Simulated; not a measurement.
Co3O4, space group Fd-3m:1 (No. 227), a = 8.155 Å, b = 8.155 Å, c = 8.155 Å, α = 90.00°, β = 90.00°, γ = 90.00°

```tsv
site	Wyckoff	x	y	z
Co1	8a	0.2500	0.2500	0.2500
Co2	16d	0.1250	0.6250	0.1250
O	32e	0.3860	0.3860	0.3860
```

Geometry: the structure of a calculation's input, shown in its standard cell.

Q: Describe the coordination of Co2 (16d).

A: CoO6: a slightly distorted octahedron (coordination number 6, S = 0.42; next best trigonal prism, S = 15.2). Bonds: 6 × Co–O 1.95 Å. The next neighbour, not counted, lies at 2.88 Å.

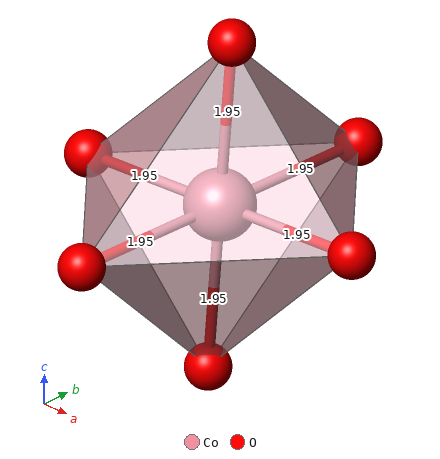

The polyhedron about Co2 (16d). Continuous shape measures are computed against ideal polyhedra (0 is ideal; above about 3 the distortion is strong).

Time and hardware: the run behind this (14 atoms in its input) took 9.2 s of wall time on 2 threads of Arm Neoverse V1, with a peak memory of 0.5 GiB. The host was shared with other jobs. The program was a development build.
